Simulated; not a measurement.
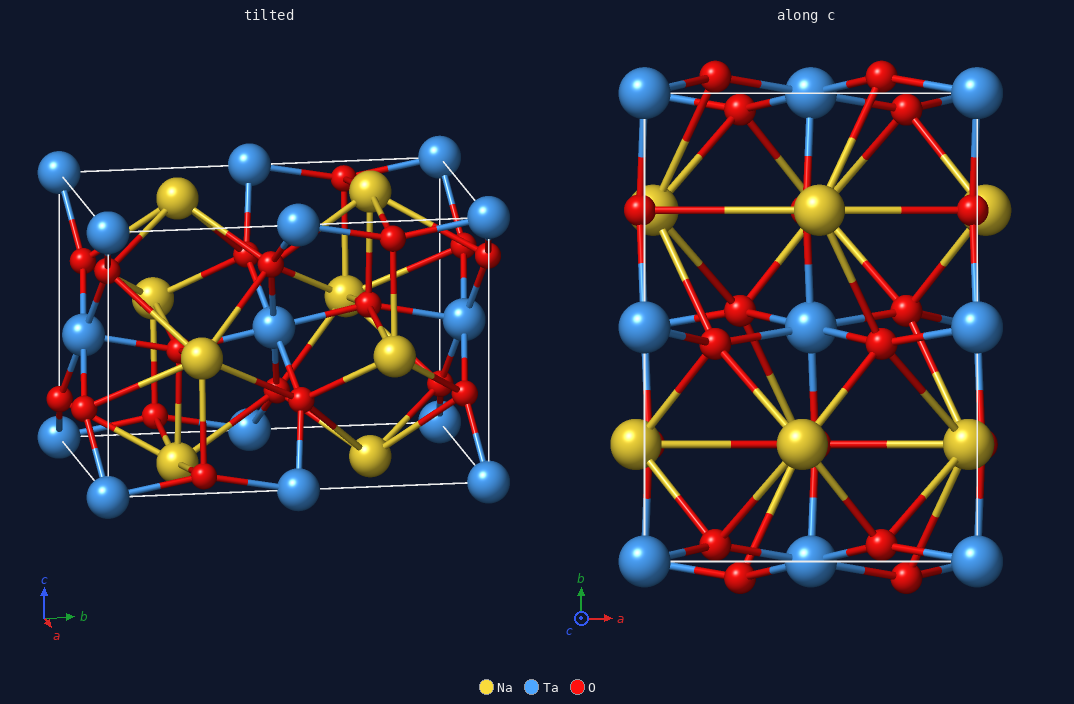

We look at a ball-and-stick model of the crystal slightly off an axis and along the c axis. The conventional unit cell is drawn as a box.

NaTaO3, space group Pnma (No. 62), a = 5.521 Å, b = 7.772 Å, c = 5.455 Å, α = 90.00°, β = 90.00°, γ = 90.00°. It goes back to a structure listed in the Materials Project. Earlier steps of the study may have refined or changed the cell and positions. It went into a calculation with the program.

This one geometry was computed with an electronic-structure code (DFT, plane waves, PAW) at five levels of theory: PBE with spin-orbit coupling, HSE06, PBE0, PBE and r2SCAN. It was relaxed beforehand with r2SCAN.

> Which level gives the highest pressure at this volume, and what does that say about its equilibrium volume?

Highest: PBE with spin-orbit coupling (5.2 GPa) and PBE (5.4 GPa), which points to the largest equilibrium volume. Lowest, with the smallest volume: HSE06 (-0.7 GPa) and PBE0 (-0.7 GPa). Levels within 0.5 GPa of each other can't be told apart.

> How does the band gap change with the level of theory?

PBE with spin-orbit coupling: a gap of 2.70 eV, indirect, though the smallest direct gap is only 5 meV larger; PBE: a gap of 2.81 eV, indirect, though the smallest direct gap is only 3 meV larger; r2SCAN: a gap of 3.23 eV, indirect, though the smallest direct gap is only 3 meV larger; HSE06: a gap of 4.20 eV, indirect, though the smallest direct gap is only 2 meV larger; PBE0: a gap of 4.96 eV, indirect, though the smallest direct gap is only 3 meV larger.

> Collect the results in a table.

| level | cutoff (eV) | k-mesh of the run's cell | gap (eV) | pressure (GPa) |
| --- | --- | --- | --- | --- |
| PBE with spin-orbit coupling | 420 | 6×4×6 | 2.70 | 5.2 |
| HSE06 | 420 | 4×2×4 | 4.20 | -0.7 |
| PBE0 | 420 | 4×2×4 | 4.96 | -0.7 |
| PBE | 420 | 6×4×6 | 2.81 | 5.4 |
| r2SCAN | 500 | 6×4×6 | 3.23 | 0.0 |

Gaps are taken on the k-mesh, the band path or extra points of each run.

Time and hardware: 5 timed runs behind this (inputs of 20 atoms) took 39 s to 4.4 min of wall time each (median 67 s), on one NVIDIA H100 GPU, with 2 threads of AMD EPYC 7R13 (Zen 3). For example: PBE band structure, 39 s; r2SCAN single point, 67 s; PBE0 single point, 2.8 min; HSE06 single point, 4.4 min. The times give a sense of scale, and aren't a controlled comparison. The hosts were shared, and the program was a development build.
